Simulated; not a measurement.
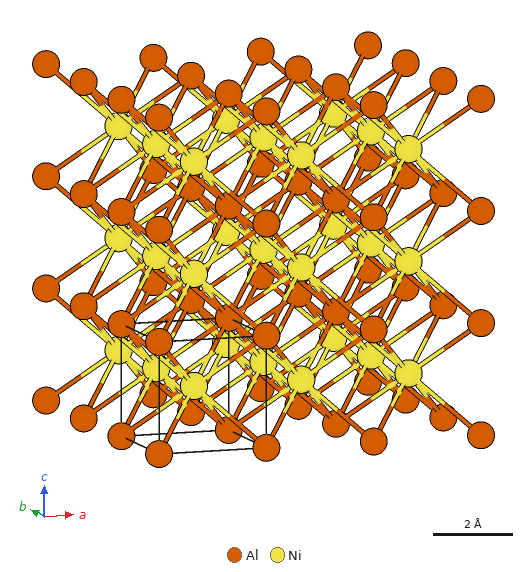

Solid AlNi (set up in Pm-3m), before the relaxation. The picture is a ball-and-stick view of the cell of the calculation, repeated 3 × 3 × 3 with one cell outlined, seen slightly off an axis.

Computed with DFT PBE, scalar-relativistic, plane waves, PAW.

Input file:
```yaml
crystal:
  lattice:
    - [2.881, 0.0, 0.0]
    - [0.0, 2.881, 0.0]
    - [0.0, 0.0, 2.881]
  atoms:
    - { symbol: Al, position: [0.0, 0.0, 0.0] }
    - { symbol: Ni, position: [0.5, 0.5, 0.5] }
basis:
  ecutwfc: 420
kpoints:
  mp_grid: { grid: [14, 14, 14] }
hamiltonian:
  xc: pbe
scf:
  occupations: { method: gaussian, width: 0.1 }
output:
  forces: true
  stress: true
  eigenvalues: true
relax:
  adjacent_minimum: "off"
  f_tol: 0.005
  max_steps: 80
  cell: { stress_tol: 0.05 }
```

Run as
```bash
dft run input.yaml --threads 1 --pin off --max-ram 2560MiB --backend cpu --events-out ev --progress --plain --runs-dir out
```

### What does the optimiser find from here?

After 2 accepted moves (3 points after the start) the energy has fallen by 1.9 meV per cell of the calculation. All forces vanish by symmetry, so only the cell relaxes. The pressure goes from 2.08 to 0.02 GPa. The SCF was repeated once at an unchanged geometry on a basis and grid sized afresh for the cell, which shifted the energy by 0.1 meV per cell of the calculation at most. The atoms keep their places relative to the cell (all moves are under 0.005 Å). The volume changes by +1.3 %, with a = b = c 2.881 → 2.893 Å (+0.4 %). Some distances before and after: Al1–Ni2 2.495 → 2.505 Å. The space group stays Pm-3m (No. 221). Cost: 3.5 s on 1 thread of AMD EPYC 9R45 96-Core Processor (Zen 5), with other jobs on the host, peak memory 0.4 GiB.
